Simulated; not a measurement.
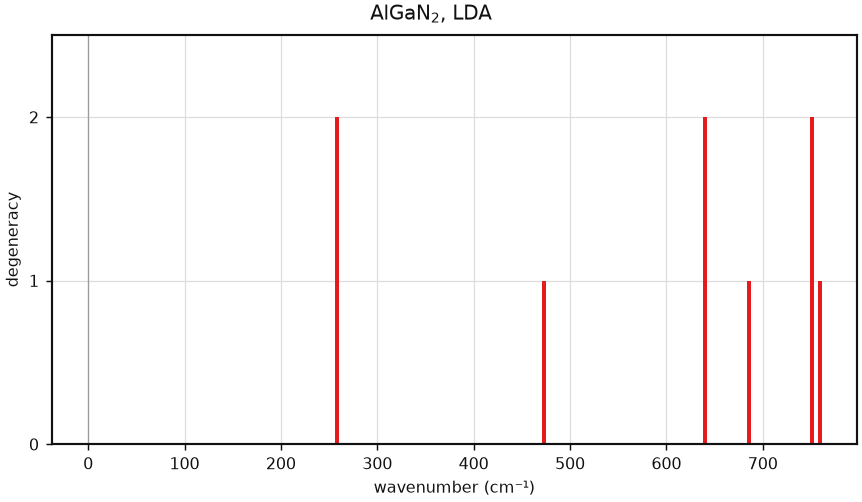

The plot gives the computed zone-centre optical phonon frequencies (the three acoustic modes are left out) for AlGaN₂, space group P-4m2 (No. 115).

Structure:
```yaml
crystal:
  lattice:
    - [3.05157, 0.00000, 0.00000]
    - [0.00000, 3.05157, 0.00000]
    - [0.00000, 0.00000, 4.28678]
  atoms:
    - { symbol: Al, position: [0.50000, 0.50000, 0.50000] }
    - { symbol: Ga, position: [0.00000, 0.00000, 0.00000] }
    - { symbol: N, position: [0.50000, 0.00000, 0.73978] }
    - { symbol: N, position: [0.00000, 0.50000, 0.26022] }
```

Method: harmonic phonon frequencies at the zone centre with atoms at rest in the given cell, without the long-range term of polar modes, the three translations left out, imaginary frequencies are negative; plane waves with PAW datasets, Γ-centred k mesh. Level: LDA, no spin polarisation.

wave cutoff 420 eV; k mesh 8×8×6; occupations fixed; pressure 15 GPa; phonon method linear response.

Are there unstable modes?

Answer. No frequency is imaginary, so the structure is stable to these displacements (zone-boundary modes weren't tested here).

What is the highest frequency?

Answer. The highest mode lies at 759.7 cm⁻¹ (without the field of polar modes).

List the optical modes with their degeneracies.

Answer. 258.2 (×2), 473.5, 639.6 (×2), 685.8, 750.8 (×2), 759.7 cm⁻¹.

Limits of the calculation: response not fully shown to be converged on the k mesh.

Time and hardware: the LDA phonon run behind this took 1.7 min on one thread of Intel Xeon Platinum 8488C (Sapphire Rapids), with a peak memory of 0.87 GiB. Command: `dft run input.yaml --threads 1 --pin off --max-ram 3072MiB --backend cpu --events-out ev --progress --plain --runs-dir out`. The host was shared with other jobs. The program was a development build.
